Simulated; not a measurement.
# Hf4HS8 (cell with a defect): what the fields show

```
Hf S H
1.0
     3.60586    0.00000    5.77039
     3.60586    0.00000   -5.77039
    -3.60586    6.24554    0.00000
Hf S H
4 8 1
Direct
  0.00013 0.98919 0.50761
  0.99908 0.99115 0.99043
  0.51885 0.50727 0.50771
  0.50829 0.49174 0.00014
  0.71720 0.95364 0.16906
  0.70732 0.96004 0.66764
  0.21556 0.45176 0.16922
  0.21572 0.44861 0.66410
  0.29665 0.03616 0.33312
  0.29977 0.03115 0.83520
  0.80277 0.53335 0.33589
  0.80417 0.53531 0.83538
  0.40522 0.90842 0.31750
```

Spin-polarised.

Level of theory: DFT PBE+D3(BJ), scalar-relativistic, plane waves, PAW.

The density is the valence pseudo-density of a PAW calculation; it isn't the true density close to the nuclei.

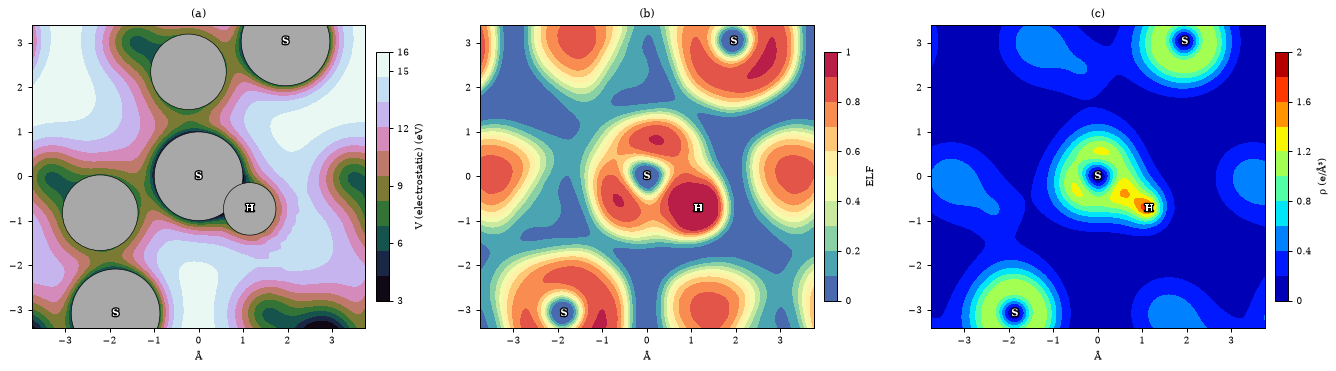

Figure 1. (a) electrostatic potential (local pseudopotential plus Hartree) felt by an electron; (b) electron localisation function; (c) valence charge density (pseudo) on the (001) plane of the calculation cell. Grey discs cover the atomic cores in the potential map.

Question: What does the map show?

Answer:
- The section cuts through S and H sites.
- S–H (1.37 Å): the density is about 1.4 e/Å³ at the midpoint; the ELF climbs to about 1 towards the hydrogen, as it does in any bond to H (an ordinary covalent bond to hydrogen).
- Between the atoms the lowest density in this plane is 0.02 e/Å³.
- Outside the cores the potential energy rises away from the atoms and is highest about 2.0 Å from the nearest atoms; its zero is arbitrary.

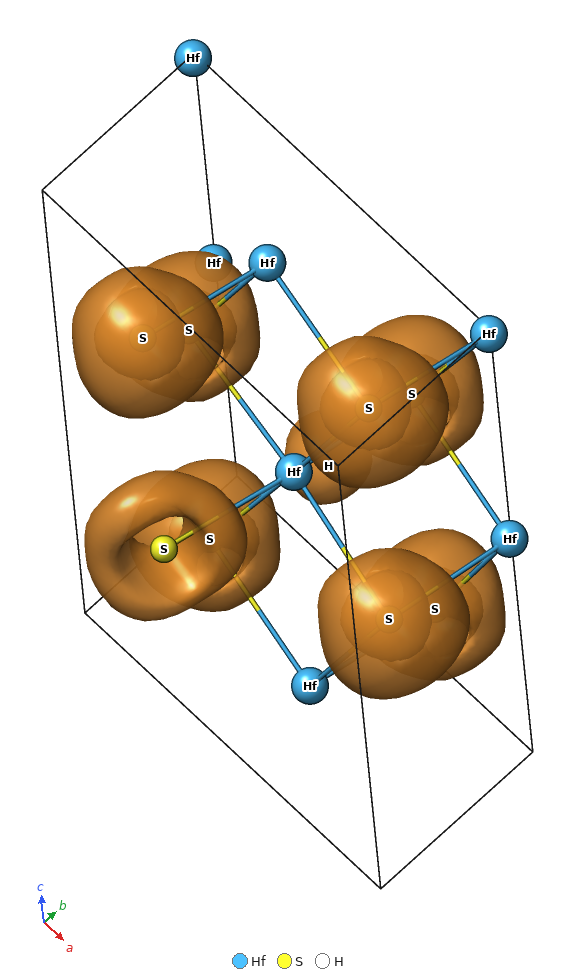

Figure 2. Isosurface of the electron localisation function at 0.8 (orange), seen slightly off an axis. Only the valence region is drawn (cores and ρ < 0.01 e/Å³ removed). Sticks mark near contacts.

Question: Describe the localisation domains.

Answer: At this value the surface marks out one region around a hydrogen nucleus and eight regions wrapped around S (the valence shell of each), counted in one cell of 13 atoms. Regions shared between cells count once.


 Hf–S (2.52 Å): the ELF peaks at about 0.85 in the valence shell of S, 0.8 Å from its nucleus, and is about 0.40 at the midpoint.

Question: Does the calculation make it a metal, or give it a gap?

Answer: It has no gap at the Fermi level at this level of theory.

Run time: the PBE+D3(BJ) relaxation behind this (13 atoms in its input) needed 4.7 min on 4 threads of AMD EPYC 7B13 (Zen 3), with a peak memory of 1.2 GiB. The command was `dft run input.yaml --threads 4 --pin off --max-ram 10240MiB --backend cpu --events-out ev --progress --plain --runs-dir out`. The host was shared, and the program was a development build.
